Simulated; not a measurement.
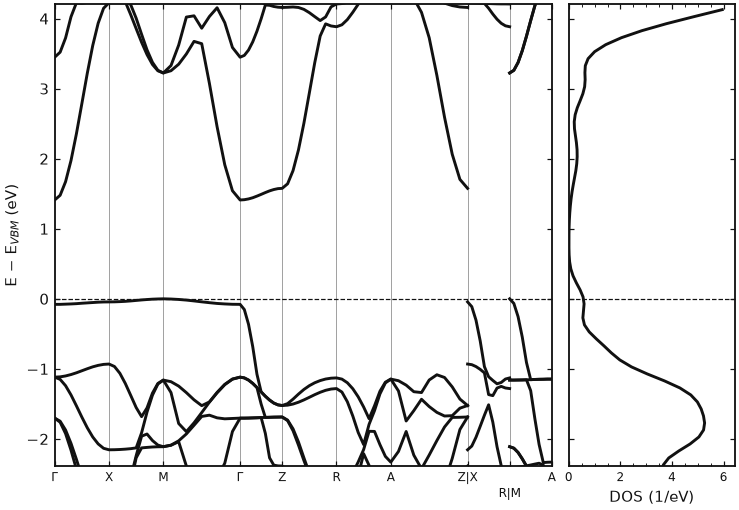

Band structure and density of states. Energies are counted from the top of the valence band. The DOS curve is built from the levels of the k mesh with Gaussians 0.55 eV wide, which also blur the band edges; ripples of that width can come from the mesh.

### Which of these calculations gave it?
A. CsCl-type CuZn, space group Pm-3m (No. 221), 2 atoms in the cell (cubic a = 2.945 Å); revPBE
B. cubic perovskite-type RuPbO$_{3}$, space group Pm-3m (No. 221), 5 atoms in the cell (cubic a = 4.000 Å); revPBE
C. LiLaO$_{2}$, space group P4/mmm, 4 atoms in the cell, relaxed with r2SCAN (a = 3.557 Å, c = 4.592 Å (tetragonal axes)); PBE

C. The bands leave a gap. The gap along this path is 1.41 eV and indirect, from the valence-band top at M to the conduction-band bottom at Γ; the smallest direct gap is 1.49 eV, at Γ. At X the top valence band lies only 0.04 eV lower. The top valence level at M is a single band, not degenerate (spin aside). The direct gaps are 3.22 eV at M, 1.49 eV at Γ and 3.10 eV at Z. A primitive tetragonal lattice: the path Γ–X–M–Γ–Z–R–A–Z|X–R|M–A runs through the special points of its Brillouin zone.

Level of theory: PBE, built-in PAW set, no spin polarisation, no spin-orbit coupling, 8×8×6 k mesh, 420 eV cutoff.

Semilocal functionals put the empty 4f levels of La too low. LDA, GGA and most meta-GGA functionals understate gaps. The cell was built by a generator and needn't be a form met in nature.

Wall time of the runs: revPBE band structure (2 runs, 2 to 5 atoms), 1.2 to 4 s each; PBE band structure (4 atoms), 3.4 s. They ran on 2 threads of Arm Neoverse V1 or Arm Neoverse V2 (where recorded). Launch command of the longest: `dft run input.yaml --threads 2 --pin off --max-ram 5632MiB --backend cpu --events-out ev --progress --plain --runs-dir out`. This isn't a like-for-like benchmark. Some hosts were shared with other jobs. The program was a development build.
